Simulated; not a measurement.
# SnSe2: single-point calculation

System: SnSe2 (P-3m1, 3 atoms in the cell).
Method: DFT PBE, scalar-relativistic, plane waves, PAW, no spin polarisation.

The structure derives from an entry of the Crystallography Open Database. It belongs to a series of runs on one base structure; here: strain +0.0150 x Voigt [1, 1, 0, 0, 0, 0], atoms carried along. Figures and captions count atoms from 1; the log counts them from 0 in places.

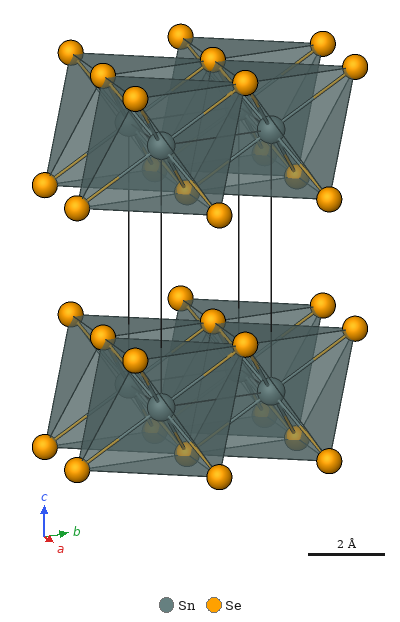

Fig. 1: The structure as given in the input (polyhedral view of the cell of the calculation, seen slightly off an axis; polyhedra are completed across the faces of the cell). An atom can appear more than once, as a periodic image.

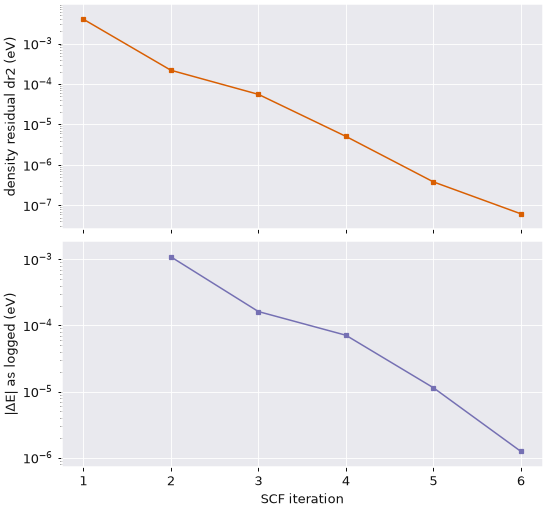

Fig. 2: Convergence of the self-consistent field: density residual dr2 and size of the energy change against the SCF iteration. The residual falls at every step.

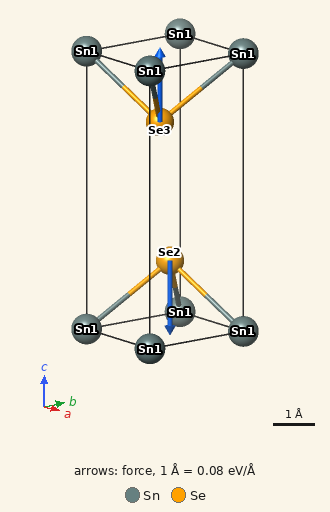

Fig. 3: Forces on the atoms as blue arrows (ball-and-stick view of the cell of the calculation, seen slightly off an axis; atoms are numbered from 1 in the order of the input). The largest act on Se2, Se3 (0.15 eV/Å). The geometry is not a stationary point of this energy.

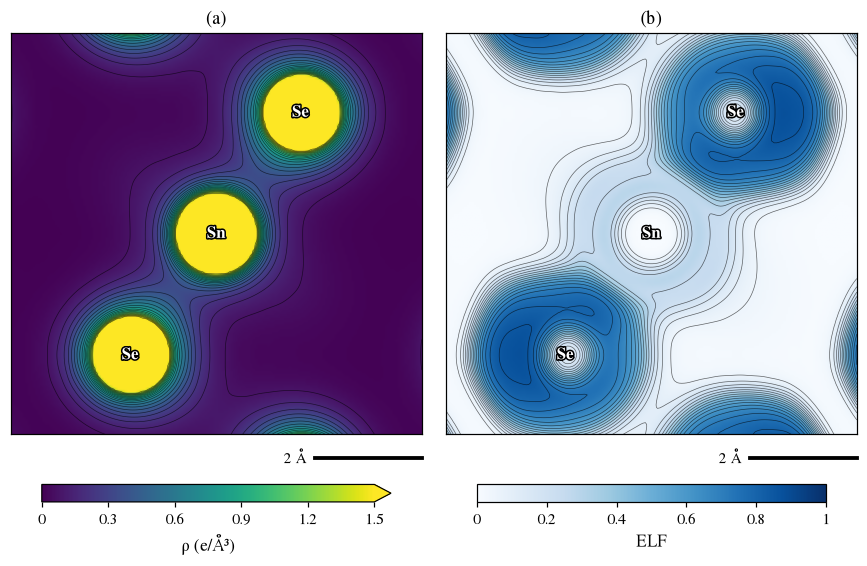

Fig. 4: (a) valence electron density; (b) ELF on the (110) plane of the conventional cell. Atoms in the plane: Sn and Se. Sn–Se (2.77 Å): the density is about 0.36 e/Å³ at the midpoint; the ELF is about 0.60 at the midpoint. Away from the nuclei the density in this plane falls to 0.003 e/Å³ at its lowest. The plotted fields are those of the smooth pseudo-waves, so they aren't physical inside the PAW spheres.

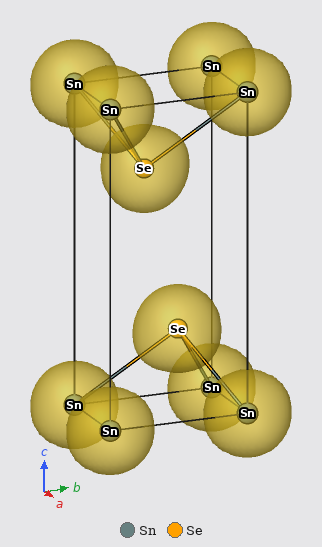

Fig. 5: Isosurface of the valence charge density (pseudo) at 0.6 e/Å³ (yellow), seen slightly off an axis. Sticks mark near contacts. The outline is the cell set on symmetry axes. At this value the density breaks into separate islands; it holds about 75 % of the electrons treated as valence (semicore included). It is pinched off along the Sn–Se (2.77 Å) contacts. On the grid the lowest density along these lines, outside the cores, is 0.35 e/Å³ (Sn–Se, 2.77 Å).

The input and output of the run follow.

Input
```yaml
crystal:
  lattice:
    - [3.9298230194, 0.0, 0.0]
    - [-1.9649115097, 3.4033265672, 0.0]
    - [0.0, 0.0, 6.9880221146]
  atoms:
    - { symbol: Sn, position: [0.0, 0.0, 0.0] }
    - { symbol: Se, position: [0.3333333333, 0.6666666667, 0.2281493097] }
    - { symbol: Se, position: [0.6666666667, 0.3333333333, 0.7718506903] }
basis:
  ecutwfc: 420
kpoints:
  mp_grid: { grid: [12, 12, 4] }
hamiltonian:
  xc: pbe
scf:
  occupations: { method: gaussian, width: 0.05 }
output:
  forces: true
  stress: true
  eigenvalues: true
  write_density: true
  write_potential: true
  elf: true
  volumetric_format: npy
```

Command:
```bash
dft run input.yaml --threads 1 --pin off --max-ram 2560MiB --backend cpu --events-out ev --progress --plain --runs-dir out
```

What the program printed
```
Engine: dft, aarch64-unknown-linux-gnu
Pseudopotentials: kind: paw
Pseudopotential: Sn, paw, valence charge 14, recommended cutoff 420 eV (normal), Sn.paw
Pseudopotential: Se, paw, valence charge 16, recommended cutoff 420 eV (normal), Se.paw
Functional definition: PBE
  parameter kappa = 0.804
  parameter beta = 0.06672455060314922
  exchange = pbe_x(kappa = kappa, mu = beta*pi^2/3)
  correlation = pbe_c(beta = beta)
Crystal: 3 atoms, lattice volume = 93.461 Å³
Basis set: ecut = 420 eV, 1859 PW (Γ), exchange–correlation on 54×54×96 points (8 copies of the dense FFT grid, shifted against one another)
Bands: 28, of which v1, the nominal top of the filled ones, is band 23 counted from 1 (22 counted from 0)
Symmetry: 12 space group operations
Space group: P-3m1 (ITA 164), of the structure as read, at distance tolerance 4.5e-5 Å
k-points: 69 of 576
Non-local potential: Sn, projectors of the file, l = 0: 2, l = 1: 2, l = 2: 2, l = 3: 2
Non-local potential: Se, projectors of the file, l = 0: 2, l = 1: 2, l = 2: 3, l = 3: 1
PAW form: soft (Blöchl's): semilocal exchange-correlation on the pseudo side does not see the compensation charge
PAW one-centre angular grid: Sn, 590 points (default); XC on 64 Gauss nodes
PAW one-centre angular grid: Se, 590 points (default); XC on 64 Gauss nodes
Initial density: superposition of atomic densities (neutral atoms: chi_scale 0, normalization atom), corrected by the library's trained network
Initial wavefunctions: pseudopotential atomic-orbital guess
Functional: x = pbe(κ = 0.804, μ = 0.2195149727645171), c = pbe(β = 0.06672455060314922)
SCF iter   1: F=—  HF=-16963.382702 eV  |F-HF|=—  |Δ(HF+E_count)|=         —  Δρ=1.46e-3  dr2=4.00e-3  ethr=1.77e-3  ⟨swp⟩=6.5  Hψ=8545  notcnv=0
preconditioner: auto → Resta (q_TF=auto, 2.424 Å⁻¹)  ε∞=2.6  [insulator: Δε(μ)=0.721 eV  Ē_g=15.731 eV  σ=0.050 eV  W_gap=1.00  n_scr=22 (ndim 8)  ℏωp=19.6 eV  f_vac=0.199  D(μ)=0.00/eV (n_scr^D=0)  ε∞_Penn≈2.6]
SCF iter   2: F=—  HF=-16963.381613 eV  |F-HF|=—  |Δ(HF+E_count)|=   1.09e-3  Δρ=6.43e-4  dr2=2.19e-4  ethr=8.69e-6  ⟨swp⟩=3.0  Hψ=4100  notcnv=0  defer=6
SCF iter   3: F=—  HF=-16963.381775 eV  |F-HF|=—  |Δ(HF+E_count)|=   1.62e-4  Δρ=3.40e-4  dr2=5.55e-5  ethr=4.76e-7  ⟨swp⟩=2.0  Hψ=3442  notcnv=0  defer=6
SCF iter   4: F=—  HF=-16963.381846 eV  |F-HF|=—  |Δ(HF+E_count)|=   7.10e-5  Δρ=8.37e-5  dr2=5.07e-6  ethr=1.21e-7  ⟨swp⟩=2.0  Hψ=2395  notcnv=0  defer=6
SCF iter   5: F=—  HF=-16963.381857 eV  |F-HF|=—  |Δ(HF+E_count)|=   1.14e-5  Δρ=1.73e-5  dr2=3.80e-7  ethr=1.10e-8  ⟨swp⟩=2.2  Hψ=3271  notcnv=0  defer=6
SCF iter   6: F=-16963.381859 eV  HF=-16963.381858 eV  |F-HF|=1.23e-7  |Δ(HF+E_count)|=   1.24e-6  Δρ=5.65e-6  dr2=6.17e-8  ethr=2.17e-10  ⟨swp⟩=13.1  Hψ=15763  notcnv=0
SCF 1 converged in 6 iterations: F = -16963.381859 eV  dr2 = 6.17e-8
  Residual-converged pass: ⟨swp⟩=1.0  Hψ=2210  notcnv=0  max |occ|·‖R‖ = 7.0e-9 eV (tolerance 1.0e-8 eV)  dr2=6.17e-8  dr2_onsite=1.42e-8  max |Δocc| = 1.4e-32
  greatest PAW one-centre occupation: 1.000 electrons in one spin orbital (limit 2), on the Se atom at site 2 (counted from 0), in its partial waves of l = 2
SCF converged after 6 iterations
Free energy (F): -16963.381859 eV
Harris-Foulkes:  -16963.381858 eV  (|F-HF|=1.23e-7)
Internal energy: -16963.381859 eV  (E = F + TS)
E sigma→0 (E₀):  -16963.381859 eV
Fermi energy:    5.858757 eV
--- Per-component energies (eV) ---
  E_band       = -965.373322
  E_kinetic    = 421.623326
  E_local      = -7062.150231  (includes V_loc(G=0)·N_el)
  E_nonlocal   = -1222.361668
  E_hartree    = 3555.814854
  E_xc         = -588.247607
  E_vxc        = -289.132415  (∫ρ·V_xc dr)
  E_paw        = -7963.704071  (= ΣΔE_a)
  E_vpaw       = 75.015462  (= ΣTr[D̂ρ^β])
  E_aug_tail   = -0.001188  (compensation charges beyond the density's cutoff)
  E_ewald      = -4104.355275
  E_smearing   = -0.000000  (= −TS)
  E_closure    = 0.000000  (closes the sum)
  Σ components = -16963.381859   (vs F -16963.381859, Δ=0.00e0)
--- Forces (eV/Å), atoms counted from 1 ---
  atom   1  Sn    -0.00000000     0.00000000     0.00000000
  atom   2  Se     0.00000000     0.00000000    -0.15073260
  atom   3  Se     0.00000000    -0.00000000     0.15073260
  max |Σ_I F_I| component: 2.78e-17 eV/Å
--- Stress (GPa, compression-positive) ---
       -1.771455       0.000000       0.000000
        0.000000      -1.771455      -0.000000
        0.000000       0.000000      -0.863931
  P = ⅓ Tr σ = -1.4689 GPa (-14.689 kbar)
--- Band table (eV; the first three rows and the last of 69) ---
  k-point 0: bands = ["-41.1008", "-41.1008", "-41.1008", "-41.1008", "-41.0658", "-41.0658", "-41.0655", "-41.0655", "-41.0531", "-41.0529", "-15.5568", "-15.5568", "-15.5323", "-15.5235", "-15.5235", "-7.6193", "-6.3614", "-0.0719", "5.0347", "5.0347", "5.1222", "5.3689", "5.3689", "6.4703", "8.5087", "10.0113", "10.0113", "12.7470"]
  k-point 1: bands = ["-41.1008", "-41.1008", "-41.1008", "-41.1008", "-41.0658", "-41.0658", "-41.0655", "-41.0655", "-41.0530", "-41.0530", "-15.5568", "-15.5568", "-15.5323", "-15.5235", "-15.5235", "-7.5972", "-6.4032", "0.0588", "4.5729", "5.0220", "5.0220", "5.3887", "5.3887", "6.9711", "8.4720", "9.9734", "9.9734", "12.9773"]
  k-point 2: bands = ["-41.1008", "-41.1008", "-41.1008", "-41.1008", "-41.0658", "-41.0658", "-41.0655", "-41.0655", "-41.0530", "-41.0530", "-15.5568", "-15.5568", "-15.5323", "-15.5235", "-15.5235", "-7.5736", "-6.4461", "0.2016", "4.1641", "5.0106", "5.0106", "5.4074", "5.4074", "7.3347", "8.4182", "9.9362", "9.9362", "13.2638"]
  k-point 68: bands = ["-41.1006", "-41.1005", "-41.1005", "-41.1005", "-41.0659", "-41.0657", "-41.0657", "-41.0656", "-41.0528", "-41.0528", "-15.5670", "-15.5670", "-15.5231", "-15.5231", "-15.5101", "-5.9786", "-5.9786", "-1.3500", "2.0765", "2.0765", "2.4860", "5.0195", "5.0195", "7.4630", "10.3349", "10.3349", "11.6635", "13.7088"]
```

Summary

| quantity | value |
| --- | --- |
| outcome | converged |
| space group (tolerance 0.01 Å) | P-3m1 (164) |
| electrons treated | 46 |
| free energy | −16963.3819 eV |
| Fermi energy | 5.859 eV |
| gap on the k-point mesh | 0.71 eV |
| pressure | −1.47 GPa |
| largest force (length of the vector) | 0.151 eV/Å |
| hardware | 1 thread of Arm Neoverse V2, 24 GiB of memory available, shared host |
| wall time | 9.7 s |
| peak memory | 0.41 GiB |
